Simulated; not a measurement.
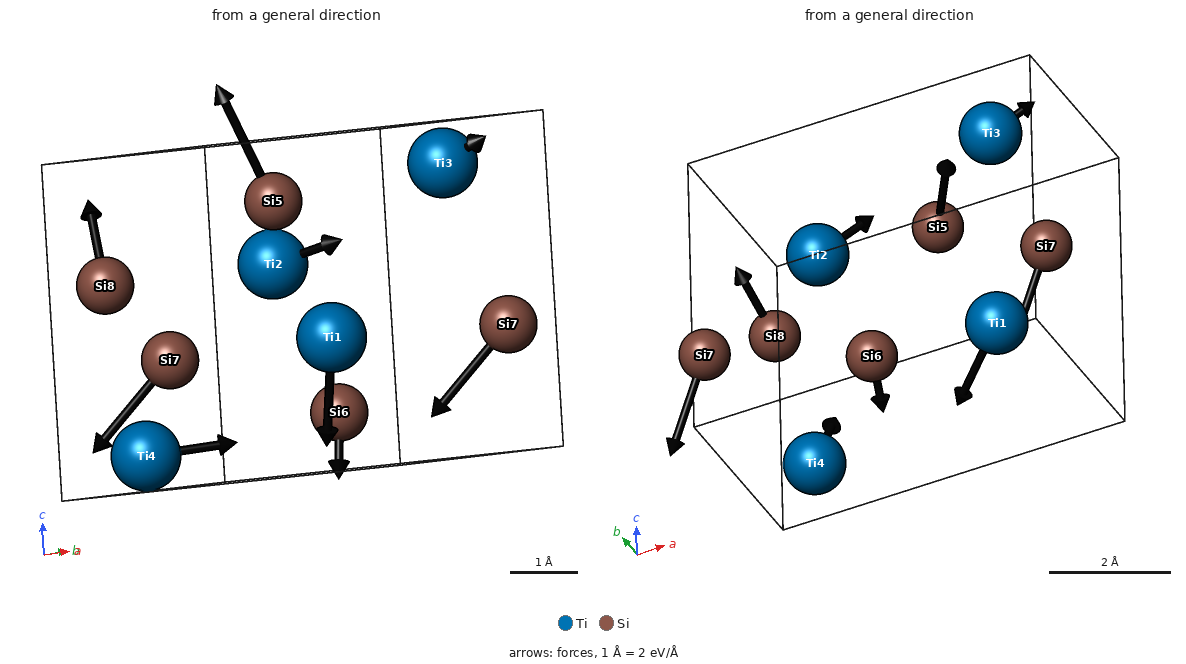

Spheres-only drawing of the structure, looking from two general directions. One simulation cell is outlined, and atoms on its boundary appear in each equivalent place. The arrows are the computed forces on the atoms.

System: TiSi. Computational set-up: DFT PBEsol, scalar-relativistic, plane waves, PAW, a 420 eV plane-wave basis, k-point mesh 6×12×8, Gaussian smearing of 0.15 eV, no spin polarisation.

Do the forces show a relaxed structure?

Answer. No. The atoms still feel forces of up to about 3.2 eV/Å, far above a usual threshold of 0.01 to 0.03 eV/Å.

The model was built from a structure listed in the Materials Project. The cell was then strained or its atoms displaced on purpose. It went into a calculation with the program.

Run time: the PBEsol single point behind this (8 atoms in its input) needed 67 s (wall time) on 2 threads of Intel Xeon Platinum 8259CL (Skylake/Cascade Lake), with a peak memory of 1.2 GiB. The host was shared with other jobs. The program was a development build.
